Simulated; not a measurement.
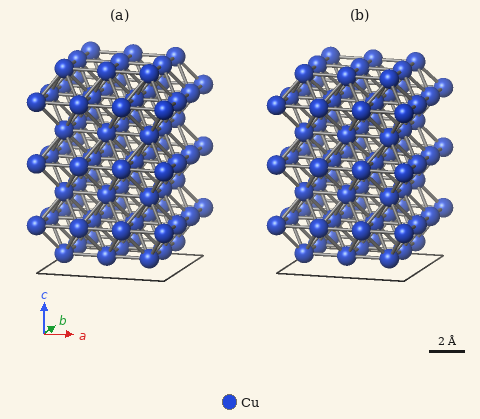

The structure of a slab of composition Cu before (left) and after (right) a constrained relaxation, at one scale.

The picture is a ball-and-stick view of the 3 × 3 repeat of the cell, outlined in the plane, without the vacuum, seen slightly off an axis.

The slab is the (1 0 0) face of Cu. The run lets the atoms move in a fixed cell, from this start: the (1 0 0) slab of Cu, cut from the database cell, not relaxed. 3 atoms are held fixed.

Level of theory: Kohn-Sham DFT of a periodic cell, PBEsol, built-in PAW.

The input:
```yaml
crystal:
  lattice:
    - [2.556191014, 0.0, 0.0]
    - [0.0, 2.556191014, 0.0]
    - [0.0, 0.0, 25.845]
  atoms:
    - { symbol: Cu, position: [0.5, 0.5, 0.2901915264] }
    - { symbol: Cu, position: [0.0, 0.0, 0.3601276843] }
    - { symbol: Cu, position: [0.5, 0.5, 0.4300638421] }
    - { symbol: Cu, position: [0.0, 0.0, 0.5] }
    - { symbol: Cu, position: [0.5, 0.5, 0.5699361579] }
    - { symbol: Cu, position: [0.0, 0.0, 0.6398723157] }
    - { symbol: Cu, position: [0.5, 0.5, 0.7098084736] }
hamiltonian:
  xc: pbesol
  pseudopotentials: { kind: paw }
kpoints:
  mp_grid: { grid: [10, 10, 1] }
scf:
  occupations: { method: fermi_dirac, width: 0.05 }
output:
  forces: true
  eigenvalues: true
  write_density: true
  write_potential: true
  elf: true
  volumetric_format: npy
relax:
  f_tol: 0.02
  max_steps: 40
  constraints: [{ sites: [0, 1, 2] }]
efield:
  axis: 3
  dipole_correction: true
  ramp_width: 0.04
```

Run as
```bash
dft run input.yaml --threads 4 --pin off --max-ram 11264MiB --backend cpu --events-out ev --progress --plain --runs-dir out
```

Summarise the run.

Answer. The atom that moves furthest is a Cu atom (0.30 Å along the normal (−c)). The cell doesn't change. Near-neighbour distances that change, for instance: Cu–Cu 2.556 → 2.473 Å, Cu–Cu 2.556 → 2.512 Å. The energy falls by 54.8 meV per cell of the calculation in 3 geometry steps. Largest force component left free by the constraints: 0.47 eV/Å at the start, 0.00065 eV/Å at the end. The run took 53 s on 4 threads of Arm Neoverse V2, with other jobs on the host, peak memory 0.68 GiB.
